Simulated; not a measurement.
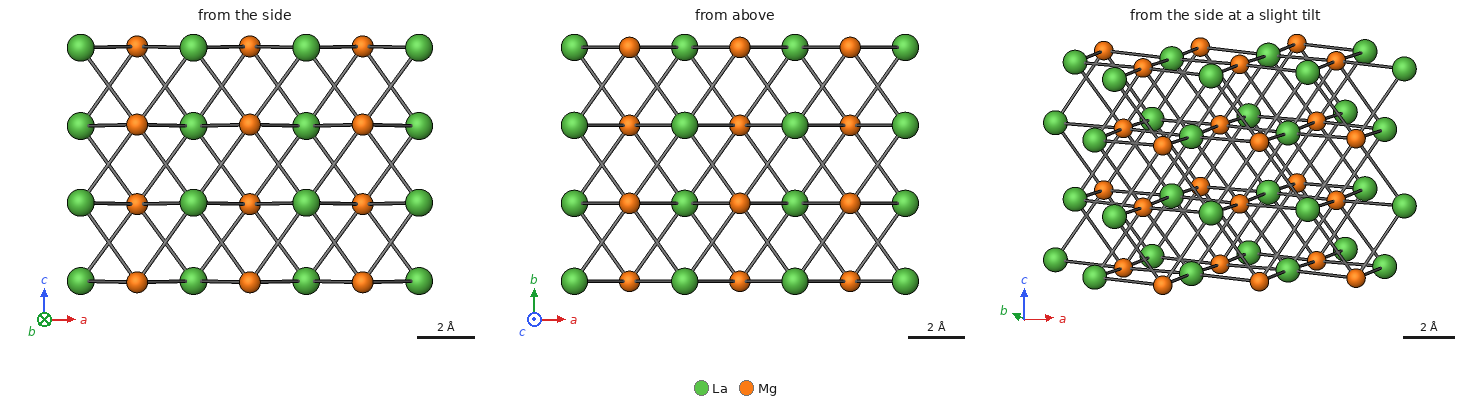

A ball-and-stick picture of a periodic slab, seen from the side, from above and from the side at a slight tilt. The surface normal points up in side views; the vacuum is left out. 3×2 cells are drawn in the plane, with atoms at the edges repeated.

The cell holds 4 La, 4 Mg. The slab was cut from bulk LaMg (Pmma).

Name the terminations.

Answer. The top face ends in La and Mg, the bottom face in La and Mg. The two faces are alike.

Give the thickness from the bottom atom to the top atom.

Answer. About 8 Å from the lowest to the highest atom.

State the number of planes and their content from above.

Answer. Four planes: LaMg / LaMg / LaMg / LaMg.

Which (hkl) is this?

Answer. (0 0 1).

Electronic-structure method: unnamed code, DFT PBE, scalar-relativistic, plane waves, PAW. Parameters: a basis cut at 420 eV, the zone sampled with 9×6×1 points, Gaussian smearing of 0.1 eV, no spin polarisation.

Predict the work functions of both surfaces.

Answer. 3.20 eV on both faces.

Starting structure: a structure based on an entry of the Materials Project, from which, or from its relaxed cell, a slab was cut. The atoms were relaxed in a fixed cell with the program, DFT PBE, scalar-relativistic, plane waves, PAW.

Run time: the PBE relaxation behind this (8 atoms in its input) needed 84 s on 2 threads of Intel Xeon Platinum 8488C (Sapphire Rapids), with a peak memory of 0.93 GiB. Command: `dft run input.yaml --threads 2 --pin off --max-ram 5632MiB --backend cpu --events-out ev --progress --plain --runs-dir out`. The host was shared, so the time is rough. The program was a development build.
